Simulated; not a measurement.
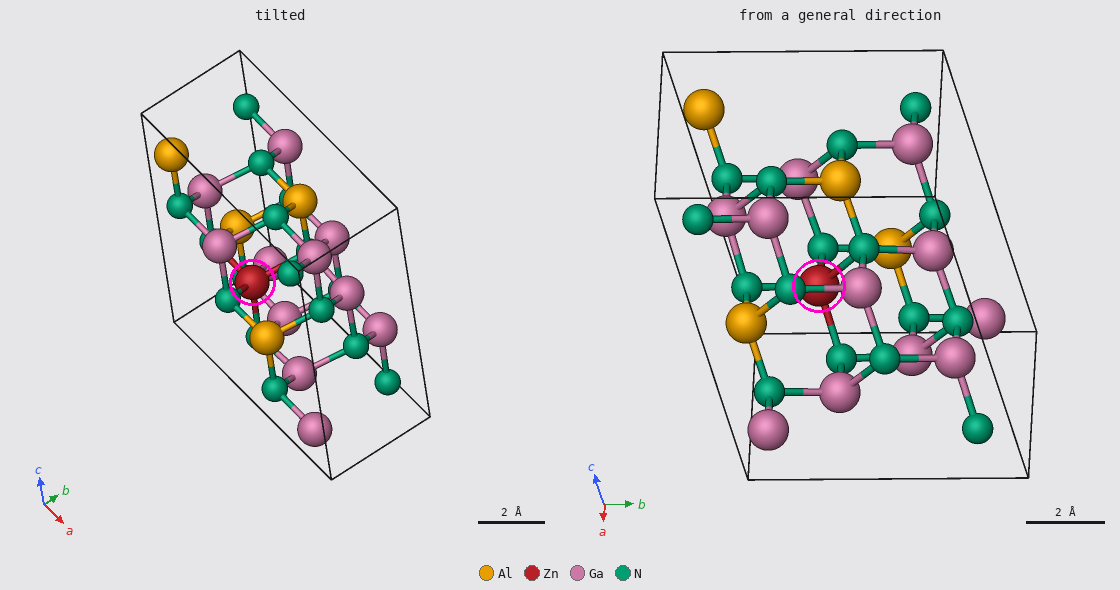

Drawn in the ball-and-stick manner and seen slightly off an axis and from a general direction. The supercell is drawn as a box. The host is AlGa3N4, in a cell of 32 sites, and the cell is neutral. A ring marks the defect's site.

**What imperfection does the supercell contain?**

Zinc on a gallium site (a substitutional impurity). It is bonded to four N in a tetrahedral arrangement at about 2.0 Å.

Method used: unnamed code, DFT PBEsol, scalar-relativistic, plane waves, PAW. It ran with wavefunction cutoff 420 eV, 2×2×2 k-mesh, Gaussian smearing of 0.01 eV, collinear spins.

**Is there a net spin in the supercell?**

Yes, a net moment of 1.0 μB per cell in this solution.

The atoms were relaxed in the host's cell with the program, DFT PBEsol, scalar-relativistic, plane waves, PAW.

The PBEsol relaxation behind this (32 atoms in its input) took 41 s (wall time) on 4 threads of virtual AMD Turin (Zen 5), with a peak memory of 1.4 GiB. The machine was shared, so the time is rough. The program was a development build.
